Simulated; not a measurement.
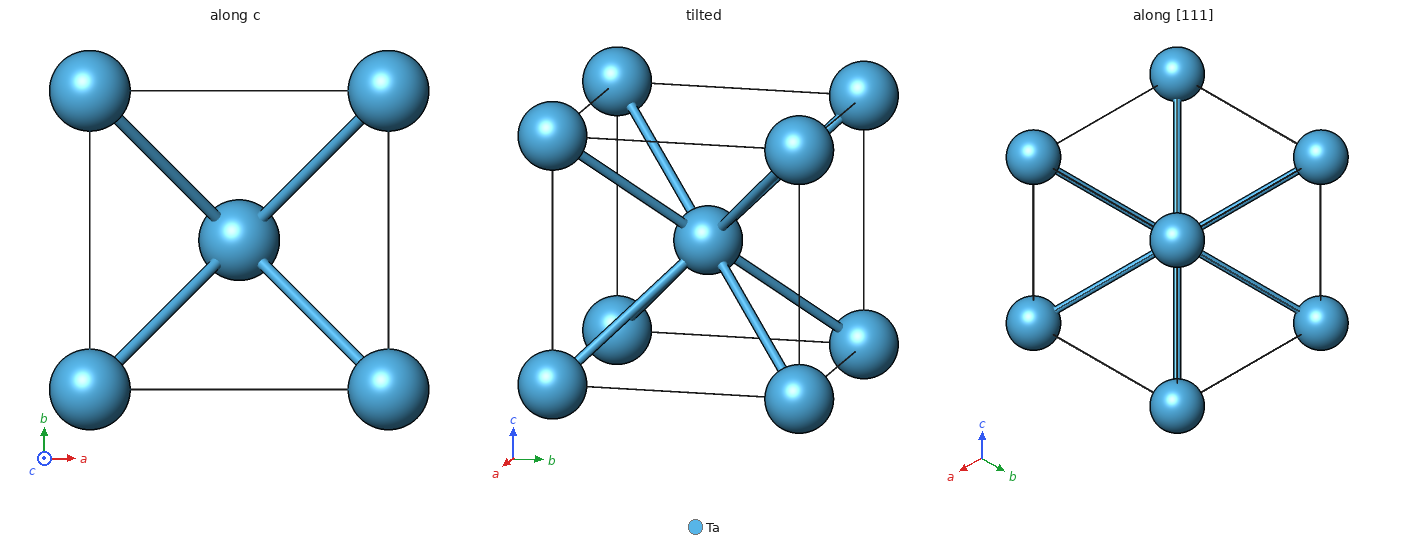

Drawn in the ball-and-stick manner and seen along the c axis, slightly off an axis and along [111]. The conventional unit cell is outlined; an atom on or near a face, edge or corner is repeated at each equivalent position.

Edges and angles: a = 3.14 Å, b = 3.14 Å, c = 3.14 Å, α = 90.00°, β = 90.00°, γ = 90.00°.

A stick is drawn for Ta–Ta up to 3.05 Å (cut-off distances).

Question: What is the cell content?

Answer: 2 (tantalum), counting shared atoms by their share.

Question: What space-group symmetry does the structure have?

Answer: Im-3m (No. 229), with Ta on 2a.

Question: How many neighbours does Ta have, and of what kind?

Answer: Eight Ta in a cubic arrangement at about 2.7 Å. Some metal-metal contacts may not be counted.

Starting structure: a structure based on an entry of the Crystallography Open Database. The cell was then strained or its atoms displaced on purpose. It went into a calculation with the program.

At this level of theory the cell isn't at rest (compressed, at 34 GPa), so its distances can differ from those at equilibrium, the more so the softer the solid.

Timing: the PBEsol single point behind this took 1.2 s of wall time on one thread of Intel Xeon 6975P-C (Granite Rapids), with a peak memory of 0.32 GiB. The command was `dft run input.yaml --threads 1 --pin off --max-ram 2560MiB --backend cpu --events-out ev --progress --plain --runs-dir out`. The host was shared, so the time is rough. The program was a development build.
